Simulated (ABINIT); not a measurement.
**LaSb: optical-spectrum calculation (part 2 of 2)**

LaSb (Fm-3m, 2 atoms in the cell); Kohn-Sham DFT of a periodic cell, PBEsol, PseudoDojo NC SR PBEsol v0.4.1 standard, no spin polarisation (ABINIT 10.8.3); cutoff 1360.57 eV, 6×6×6 k-mesh, fermi-dirac of 0.05 eV. The structure derives from an entry of the Crystallography Open Database.

Geometry of the input (Å; fractional positions):
```
0.0000  3.2450  3.2450
3.2450  0.0000  3.2450
3.2450  3.2450  0.0000
La 0.0000  0.0000  0.0000
Sb 0.5000  0.5000  0.5000
```

Output, continued:
```
 ETOT 55  -125.98786038082     9.692E-12 3.949E-04 3.815E-11
 ETOT 56  -125.98786038082    -4.434E-12 4.698E-04 5.915E-12
 ETOT 57  -125.98786038082     1.876E-12 4.158E-04 1.174E-12
 ETOT 58  -125.98786038083    -2.544E-12 5.058E-04 9.391E-13

 At SCF step   58       vres2   =  9.39E-13 < tolvrs=  1.00E-12 =>converged.

 Cartesian components of stress tensor (hartree/bohr^3)
  sigma(1 1)=  3.29609014E-05  sigma(3 2)=  0.00000000E+00
  sigma(2 2)=  3.29609014E-05  sigma(3 1)=  0.00000000E+00
  sigma(3 3)=  3.29609014E-05  sigma(2 1)=  0.00000000E+00

--- !ResultsGS
iteration_state: {dtset: 1, }
comment   : Summary of ground state results
lattice_vectors:
- [  0.0000000,   6.1321613,   6.1321613, ]
- [  6.1321613,   0.0000000,   6.1321613, ]
- [  6.1321613,   6.1321613,   0.0000000, ]
lattice_lengths: [   8.67219,    8.67219,    8.67219, ]
lattice_angles: [ 60.000,  60.000,  60.000, ] # degrees, (23, 13, 12)
lattice_volume:   4.6118025E+02
convergence: {deltae: -2.544E-12, res2:  9.391E-13, residm:  5.058E-04, diffor: null, }
etotal    :  -1.25987860E+02
entropy   :   0.00000000E+00
fermie    :   2.41335655E-01
cartesian_stress_tensor: # hartree/bohr^3
- [  3.29609014E-05,   0.00000000E+00,   0.00000000E+00, ]
- [  0.00000000E+00,   3.29609014E-05,   0.00000000E+00, ]
- [  0.00000000E+00,   0.00000000E+00,   3.29609014E-05, ]
pressure_GPa:  -9.6974E-01
xred      :
- [  0.0000E+00,   0.0000E+00,   0.0000E+00, La]
- [  5.0000E-01,   5.0000E-01,   5.0000E-01, Sb]
cartesian_forces: # hartree/bohr
- [ -0.00000000E+00,  -0.00000000E+00,  -0.00000000E+00, ]
- [ -0.00000000E+00,  -0.00000000E+00,  -0.00000000E+00, ]
force_length_stats: {min:   0.00000000E+00, max:   0.00000000E+00, mean:   0.00000000E+00, }
...

 Integrated electronic density in atomic spheres:
 ------------------------------------------------
 Atom  Sphere_radius  Integrated_density
    1        2.00000          6.03790161
    2        2.00000         11.26251682
================================================================================

 ----iterations are completed or convergence reached----

 Mean square residual over all n,k,spin=   39.775E-07; max=  50.584E-05
 reduced coordinates (array xred) for    2 atoms
       0.000000000000      0.000000000000      0.000000000000
       0.500000000000      0.500000000000      0.500000000000
 rms dE/dt=  0.0000E+00; max dE/dt=  0.0000E+00; dE/dt below (all hartree)
    1       0.000000000000      0.000000000000      0.000000000000
    2       0.000000000000      0.000000000000      0.000000000000

 cartesian coordinates (angstrom) at end:
    1      0.00000000000000     0.00000000000000     0.00000000000000
    2      3.24499999779293     3.24499999779293     3.24499999779293

 cartesian forces (hartree/bohr) at end:
    1     -0.00000000000000    -0.00000000000000    -0.00000000000000
    2     -0.00000000000000    -0.00000000000000    -0.00000000000000
 frms,max,avg= 0.0000000E+00 0.0000000E+00   0.000E+00  0.000E+00  0.000E+00 h/b

 cartesian forces (eV/Angstrom) at end:
    1     -0.00000000000000    -0.00000000000000    -0.00000000000000
    2     -0.00000000000000    -0.00000000000000    -0.00000000000000
 frms,max,avg= 0.0000000E+00 0.0000000E+00   0.000E+00  0.000E+00  0.000E+00 e/A
 length scales=  1.000000000000  1.000000000000  1.000000000000 bohr
              =  0.529177210544  0.529177210544  0.529177210544 angstroms
 Fermi (or HOMO) energy (hartree) =   0.24134   Average Vxc (hartree)=  -0.36682
 Eigenvalues (hartree) for nkpt=  28  k points:
 kpt#   1, nband= 20, wtk=  0.02778, kpt= -0.0833 -0.1667  0.0000 (reduced coord)
  -0.95403   -0.77678   -0.77676   -0.77570   -0.77568   -0.77568   -0.35414   -0.35202
  -0.35175   -0.08017    0.19958    0.22789    0.23114    0.27832    0.30067    0.30213
   0.31663    0.31808    0.31969    0.32809
      occupation numbers for kpt#   1
   2.00000    2.00000    2.00000    2.00000    2.00000    2.00000    2.00000    2.00000
   2.00000    2.00000    2.00000    1.99867    1.99226    0.00000    0.00000    0.00000
   0.00000    0.00000    0.00000    0.00000
 prteigrs : prtvol=0 or 1, do not print more k-points.

--- !EnergyTerms
iteration_state     : {dtset: 1, }
comment             : Components of total free energy in Hartree
kinetic             :  6.15843927763133E+01
hartree             :  2.81849821185106E+01
xc                  : -3.08520503967199E+01
Ewald energy        : -7.93347582754759E+01
psp_core            :  3.12564334360132E+00
local_psp           : -9.33445653189438E+01
non_local_psp       : -1.53514194154014E+01
internal            : -1.25987775168116E+02
'-kT*entropy'       : -8.52127093064031E-05
total_energy        : -1.25987860380825E+02
total_energy_eV     : -3.42830433112736E+03
band_energy         : -1.08095905021750E+01
...

 Cartesian components of stress tensor (hartree/bohr^3)
  sigma(1 1)=  3.29609014E-05  sigma(3 2)=  0.00000000E+00
  sigma(2 2)=  3.29609014E-05  sigma(3 1)=  0.00000000E+00
  sigma(3 3)=  3.29609014E-05  sigma(2 1)=  0.00000000E+00

-Cartesian components of stress tensor (GPa)         [Pressure= -9.6974E-01 GPa]
- sigma(1 1)=  9.69743200E-01  sigma(3 2)=  0.00000000E+00
- sigma(2 2)=  9.69743200E-01  sigma(3 1)=  0.00000000E+00
- sigma(3 3)=  9.69743200E-01  sigma(2 1)=  0.00000000E+00

================================================================================
== DATASET  2 ==================================================================

--- !DatasetInfo
iteration_state: {dtset: 2, }
dimensions: {natom: 2, nkpt: 28, mband: 23, nsppol: 1, nspinor: 1, nspden: 1, mpw: 7805, }
cutoff_energies: {ecut:  50.0, pawecutdg:  -1.0, }
electrons: {nelect:   2.60000000E+01, charge:   0.00000000E+00, occopt:   3.00000000E+00, tsmear:   1.83746611E-03, }
meta: {optdriver: 0, ionmov: 0, optcell: 0, iscf: -3, paral_kgb: 0, }
...

 mkfilename : getden/=0, take file _DEN from output of DATASET   1.

 Real(R)+Recip(G) space primitive vectors, cartesian coordinates (Bohr,Bohr^-1):
 R(1)=  0.0000000  6.1321613  6.1321613  G(1)= -0.0815373  0.0815373  0.0815373
 R(2)=  6.1321613  0.0000000  6.1321613  G(2)=  0.0815373 -0.0815373  0.0815373
 R(3)=  6.1321613  6.1321613  0.0000000  G(3)=  0.0815373  0.0815373 -0.0815373
 Unit cell volume ucvol=  4.6118025E+02 bohr^3
 Angles (23,13,12)=  6.00000000E+01  6.00000000E+01  6.00000000E+01 degrees

 getcut: wavevector=  0.0000  0.0000  0.0000  ngfft=  60  60  60
         ecut(hartree)=     50.000   => boxcut(ratio)=   2.17356
--------------------------------------------------------------------------------

================================================================================

--- !BeginCycle
iteration_state: {dtset: 2, }
solver: {iscf: -3, nstep: 120, nline: 4, wfoptalg: 0, }
tolerances: {tolwfr: 1.00E-12, }
...

     iter   Etot(hartree)      deltaE(h)  residm     vres2
 Non-SCF case, kpt    1 ( -0.08333 -0.16667  0.00000), residuals and eigenvalues=
  8.37E-13  9.01E-13  6.54E-13  6.08E-13  8.53E-13  7.94E-13  6.27E-13  6.43E-13
  5.03E-13  5.28E-13  4.59E-13  6.32E-13  8.20E-13  6.54E-13  8.69E-13  9.33E-13
  9.39E-13  9.17E-13  9.04E-13  2.52E-10  8.26E-11  4.97E-13  3.88E-09
 -9.5403E-01 -7.7678E-01 -7.7676E-01 -7.7570E-01 -7.7568E-01 -7.7568E-01
 -3.5414E-01 -3.5202E-01 -3.5175E-01 -8.0165E-02  1.9958E-01  2.2789E-01
  2.3114E-01  2.7832E-01  3.0067E-01  3.0213E-01  3.1658E-01  3.1807E-01
  3.1968E-01  3.2598E-01  3.2738E-01  3.2918E-01  3.5299E-01
 prteigrs : prtvol=0 or 1, do not print more k-points.

--- !ResultsGS
iteration_state: {dtset: 2, }
comment   : Summary of ground state results
lattice_vectors:
- [  0.0000000,   6.1321613,   6.1321613, ]
- [  6.1321613,   0.0000000,   6.1321613, ]
- [  6.1321613,   6.1321613,   0.0000000, ]
lattice_lengths: [   8.67219,    8.67219,    8.67219, ]
lattice_angles: [ 60.000,  60.000,  60.000, ] # degrees, (23, 13, 12)
lattice_volume:   4.6118025E+02
convergence: {deltae:  0.000E+00, res2:  0.000E+00, residm:  9.986E-13, diffor:  0.000E+00, }
etotal    :  -1.25987860E+02
entropy   :   0.00000000E+00
fermie    :   2.41335655E-01
cartesian_stress_tensor: null
pressure_GPa: null
xred      :
- [  0.0000E+00,   0.0000E+00,   0.0000E+00, La]
- [  5.0000E-01,   5.0000E-01,   5.0000E-01, Sb]
cartesian_forces: null
force_length_stats: {min: null, max: null, mean: null, }
...

 Integrated electronic density in atomic spheres:
 ------------------------------------------------
 Atom  Sphere_radius  Integrated_density
    1        2.00000          6.03790140
    2        2.00000         11.26251699
================================================================================

 ----iterations are completed or convergence reached----

 Mean square residual over all n,k,spin=   70.266E-14; max=  99.858E-14
 reduced coordinates (array xred) for    2 atoms
       0.000000000000      0.000000000000      0.000000000000
       0.500000000000      0.500000000000      0.500000000000

 cartesian coordinates (angstrom) at end:
    1      0.00000000000000     0.00000000000000     0.00000000000000
    2      3.24499999779293     3.24499999779293     3.24499999779293
 length scales=  1.000000000000  1.000000000000  1.000000000000 bohr
              =  0.529177210544  0.529177210544  0.529177210544 angstroms
 Eigenvalues (hartree) for nkpt=  28  k points:
 kpt#   1, nband= 23, wtk=  0.02778, kpt= -0.0833 -0.1667  0.0000 (reduced coord)
  -0.95403   -0.77678   -0.77676   -0.77570   -0.77568   -0.77568   -0.35414   -0.35202
  -0.35175   -0.08017    0.19958    0.22789    0.23114    0.27832    0.30067    0.30213
   0.31658    0.31807    0.31968    0.32598    0.32738    0.32918    0.35299
      occupation numbers for kpt#   1
   2.00000    2.00000    2.00000    2.00000    2.00000    2.00000    2.00000    2.00000
   2.00000    2.00000    2.00000    1.99867    1.99226    0.00000    0.00000    0.00000
   0.00000    0.00000    0.00000    0.00000    0.00000    0.00000    0.00000
 prteigrs : prtvol=0 or 1, do not print more k-points.

--- !EnergyTerms
iteration_state     : {dtset: 2, }
comment             : Components of total free energy in Hartree
kinetic             :  6.15843918247765E+01
hartree             :  2.81849821185106E+01
xc                  : -3.08520503967199E+01
Ewald energy        : -7.93347582754759E+01
psp_core            :  3.12564334360132E+00
local_psp           : -9.33445653189438E+01
non_local_psp       : -1.53514187724244E+01
internal            : -1.25987775476676E+02
'-kT*entropy'       : -8.52127190465346E-05
total_energy        : -1.25987860689395E+02
...

--- !EnergyTermsDC
iteration_state     : {dtset: 2, }
comment             : '"Double-counting" decomposition of free energy'
band_energy         : -1.08095904887056E+01
Ewald energy        : -7.93347582754759E+01
psp_core            :  3.12564334360132E+00
xc_dc               : -3.89690697475167E+01
internal            : -1.25987775168097E+02
'-kT*entropy'       : -8.52127190465346E-05
total_energy_dc     : -1.25987860380816E+02
...

================================================================================
== DATASET  3 ==================================================================

--- !DatasetInfo
iteration_state: {dtset: 3, }
dimensions: {natom: 2, nkpt: 28, mband: 19, nsppol: 1, nspinor: 1, nspden: 1, mpw: 7805, }
cutoff_energies: {ecut:  50.0, pawecutdg:  -1.0, }
electrons: {nelect:   2.60000000E+01, charge:   0.00000000E+00, occopt:   3.00000000E+00, tsmear:   1.83746611E-03, }
meta: {optdriver: 8, wfk_task: 7, }
...

 mkfilename : getwfk/=0, take file _WFK from output of DATASET   2.

--------------------------------------------------------------------------------

 Computation of velocity matrix elements (DDK)

 Parameters extracted from the Abinit header:
    ecut:     50.0
    nkpt:    864
    mband:   23
    nsppol:  1
    nspinor: 1
    useylm:  0
    inclvkb: 2
    bmin: 1, bmax: 23
    Computing diagonal and off-diagonal matrix elements
    Between band index bmin: 1, bmax: 23

== END DATASET(S) ==============================================================
================================================================================

 -outvars: echo values of variables after computation  --------
            acell      1.0000000000E+00  1.0000000000E+00  1.0000000000E+00 Bohr
           etotal1    -1.2598786038E+02
           etotal2    -1.2598786038E+02
           etotal3     0.0000000000E+00
            fcart1    -0.0000000000E+00 -0.0000000000E+00 -0.0000000000E+00
                      -0.0000000000E+00 -0.0000000000E+00 -0.0000000000E+00
            fcart3     0.0000000000E+00  0.0000000000E+00  0.0000000000E+00
                       0.0000000000E+00  0.0000000000E+00  0.0000000000E+00
            rprim      0.0000000000E+00  6.1321612744E+00  6.1321612744E+00
                       6.1321612744E+00  0.0000000000E+00  6.1321612744E+00
                       6.1321612744E+00  6.1321612744E+00  0.0000000000E+00
           strten1     3.2960901422E-05  3.2960901422E-05  3.2960901422E-05
                       0.0000000000E+00  0.0000000000E+00  0.0000000000E+00
           strten3     0.0000000000E+00  0.0000000000E+00  0.0000000000E+00
                       0.0000000000E+00  0.0000000000E+00  0.0000000000E+00
           xangst      0.0000000000E+00  0.0000000000E+00  0.0000000000E+00
                       3.2449999978E+00  3.2449999978E+00  3.2449999978E+00
             xred      0.0000000000E+00  0.0000000000E+00  0.0000000000E+00
                       5.0000000000E-01  5.0000000000E-01  5.0000000000E-01
 Calculation completed.
```

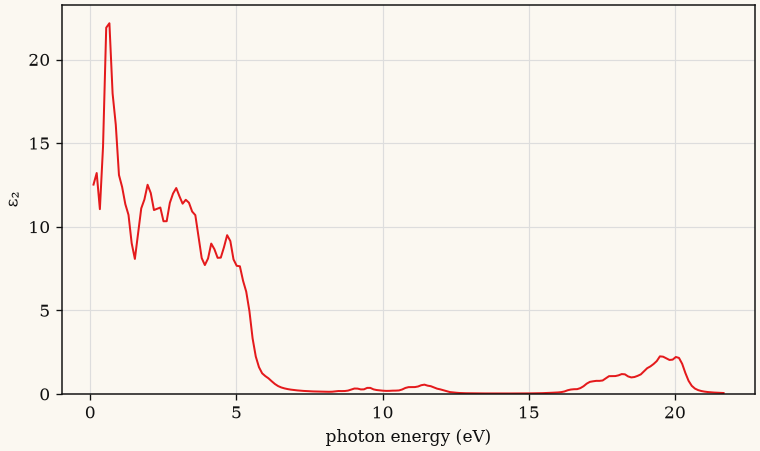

Fig. 1: Imaginary part of the dielectric function (first component that the program prints). The highest peak, 22.2, lies at 0.65 eV.

Key numbers:

- outcome: converged
- space group (tolerance 0.01 Å): Fm-3m (225)
- electrons treated: 26
- free energy: −3428.3043 eV
- Fermi energy of the self-consistent step: 6.567 eV
- pressure: −0.97 GPa
- largest force (length of the vector): under 0.001 eV/Å
- wall time: 29 min
- peak memory: 2.5 GiB

Points of doubt noted for this run: no intraband term.

Hardware: one thread of Arm Neoverse V1. The host was shared with other jobs.
